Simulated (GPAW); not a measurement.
```cif
data_structure
_symmetry_space_group_name_H-M 'P 1'
_symmetry_Int_Tables_number 1
_cell_length_a 4.3068
_cell_length_b 4.3068
_cell_length_c 10.7212
_cell_angle_alpha 90.000
_cell_angle_beta 90.000
_cell_angle_gamma 120.000
_cell_volume 172.22
loop_
_atom_site_label
_atom_site_type_symbol
_atom_site_fract_x
_atom_site_fract_y
_atom_site_fract_z
_atom_site_occupancy
Sb1 Sb 0.33333 0.66667 0.16667 1
Sb2 Sb 0.00000 0.00000 0.50000 1
Sb3 Sb 0.66667 0.33333 0.83333 1
Sn1 Sn 0.00000 0.00000 0.00000 1
Sn2 Sn 0.66667 0.33333 0.33333 1
Sn3 Sn 0.33333 0.66667 0.66667 1
```

Space group R-3m; spin-polarised.

These are results of GPAW, GPAW Kohn-Sham DFT of a periodic cell, PBE, GPAW PAW data sets (gpaw-data 1.2.1), not measurements.

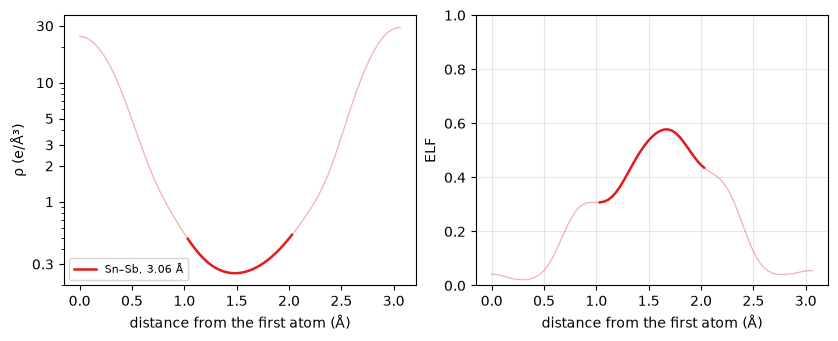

SnSb. Valence pseudo-density and electron localisation function along straight lines between neighbouring atoms. Thin, pale parts lie inside the atomic spheres.

Core electrons are frozen (PAW), and the valence fields are smoothed inside the atomic spheres.

What can be read from the curves?

Answer. Sn–Sb (3.06 Å): the density is about 0.25 e/Å³ at the midpoint; the ELF is about 0.55 at the midpoint.

Cost: the GPAW run behind this (2 atoms in its input) took 1.7 min of wall time on one thread of Arm Neoverse V1. The host was shared with other jobs, which can slow a run.
